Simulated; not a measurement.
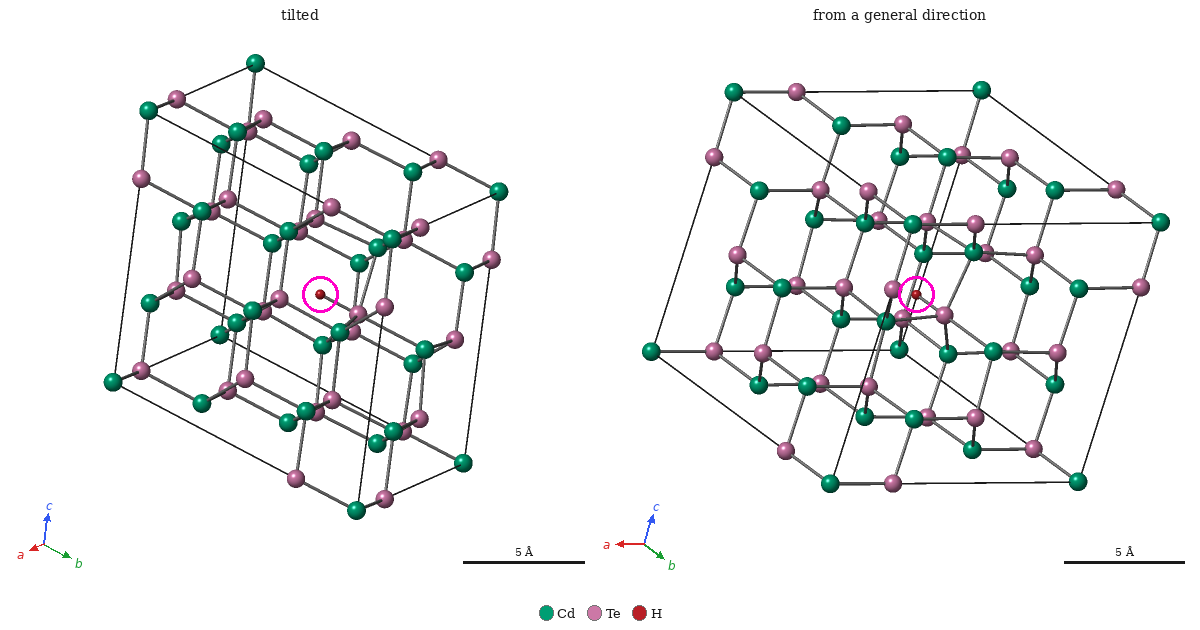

Crystal structure, ball-and-stick style, seen slightly off an axis and from a general direction. The lines enclose the supercell; boundary atoms appear with their images. The host is CdTe, in a cell of 32 sites, and the cell is neutral. A ring marks the defect's site.

### What imperfection does the supercell contain?

An interstitial hydrogen atom. It is bonded to one Te at about 1.8 Å.

The calculation: DFT PBE, scalar-relativistic, plane waves, PAW, with a 420 eV plane-wave basis, a 2×2×2 sampling of the Brillouin zone, Gaussian smearing of 0.01 eV, collinear spins.

### Does the defective cell carry a moment?

Yes, a net moment of 1.0 μB per cell in this solution.

The atoms were relaxed in the host's cell with DFT PBE, scalar-relativistic, plane waves, PAW.

The PBE relaxation behind this (33 atoms in its input) took 16 min on 4 threads of Intel Xeon 6975P-C (Granite Rapids), with a peak memory of 7.4 GiB. The machine was shared, and the program was a development build.
